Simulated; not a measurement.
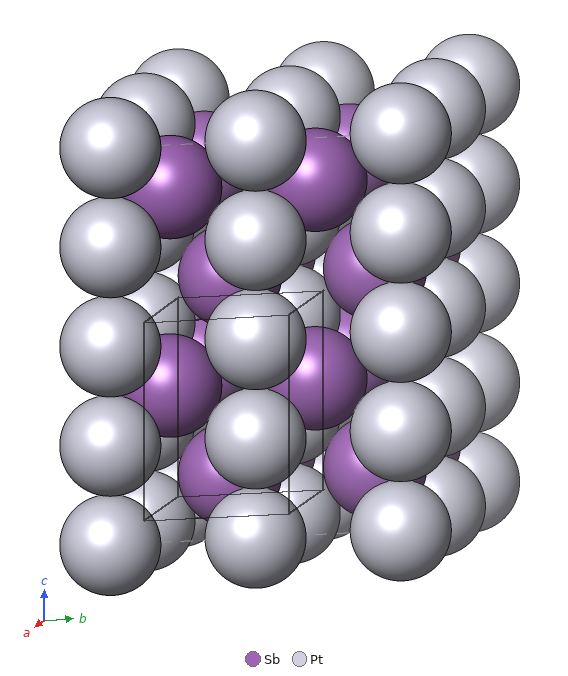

This space-filling model is shown slightly off an axis. The drawing covers 2×2×2 cells, and the solid lines enclose one conventional unit cell.

Caption:

Formula: SbPt. The atoms follow space group P6_3/mmc (No. 194); the Bravais lattice is primitive hexagonal. It belongs to the family called nickel arsenide (NiAs) type. In the cell are 2 Sb, 2 Pt, which makes 2 formula units. Sb is linked to six Pt. About every Pt there are six Sb and two Pt in a distorted cubic arrangement.

The structure was taken from a structure as deposited in the Crystallography Open Database. The cell was then strained or its atoms displaced on purpose. It went into a calculation with the program.

At this level of theory the run's own cell isn't at rest (compressed, at 11 GPa), so its distances can differ from those at equilibrium, the more so the softer the solid.

Run time: the run behind this (4 atoms in its input) took 3.5 min of wall time on one thread of Arm Neoverse V1, with a peak memory of 1.2 GiB. The host was shared, so the time is rough. The program was a development build.
